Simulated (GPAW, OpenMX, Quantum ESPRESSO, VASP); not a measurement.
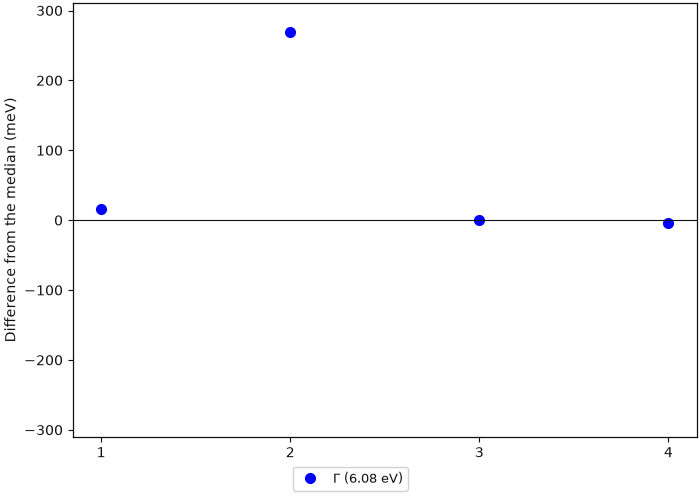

Lowest conduction level at Γ, counted from the valence-band top at Γ, for Al₂O₃, space group P1 (No. 1), 10 atoms in the cell, atoms moved at random, drawn with an rms of 0.05 Å; a = 5.13 Å, b = 5.13 Å, c = 5.13 Å, α = 55.29°, β = 55.29°, γ = 55.29°. Four programs ran PBE (no spin polarisation, no spin-orbit coupling) on the same cell and 7×7×7 k mesh. The plot shows each result less the median of the plane-wave runs, which the legend gives. The cell is at 11 GPa in GPAW.

Question: The programs are GPAW, OpenMX, Quantum ESPRESSO and VASP. Which number lies farthest out, and which program is it likely to be?

Answer: Number 2, off by +270 meV at Γ; it is OpenMX (local basis). The numbers: 1 GPAW; 2 OpenMX; 3 VASP; 4 Quantum ESPRESSO.

The plane-wave programs (GPAW, VASP and Quantum ESPRESSO) agree within 20 meV at this point. OpenMX departs by +270 meV (at Γ).

| program | kind | valence electrons | Γ (eV) |
| --- | --- | --- | --- |
| GPAW | plane waves | 48 | 6.099 |
| OpenMX | local basis | 48 | 6.352 |
| VASP | plane waves | 48 | 6.082 |
| Quantum ESPRESSO | plane waves | 48 | 6.079 |

Settings. GPAW PAW data sets (gpaw-data 1.2.1), 800 eV cutoff, Fermi-Dirac smearing of 0.05 eV (GPAW 26.7.0). OpenMX 2013 PBE set, Al7.0-s2p2d1, O6.0-s2p2d1, grid cutoff 400 Ry, Fermi-Dirac smearing of 0.05 eV (OpenMX 3.8.5). VASP PAW PBE potentials, release 64 (Al, O), 520 eV cutoff, Fermi-Dirac smearing of 0.05 eV (VASP 6.6.1). SSSP 1.3 efficiency PBE, 748 eV cutoff, Fermi-Dirac smearing of 0.05 eV (Quantum ESPRESSO 7.5).

LDA, GGA and most meta-GGA functionals understate gaps. OpenMX: the basis of atomic orbitals isn't converged, which shifts gaps and empty levels.

Wall times with 10 atoms in the input: PBE single point in Quantum ESPRESSO, 10 min on one thread. Time covers all that its run computed. The hosts were shared with other jobs, which can slow a run.
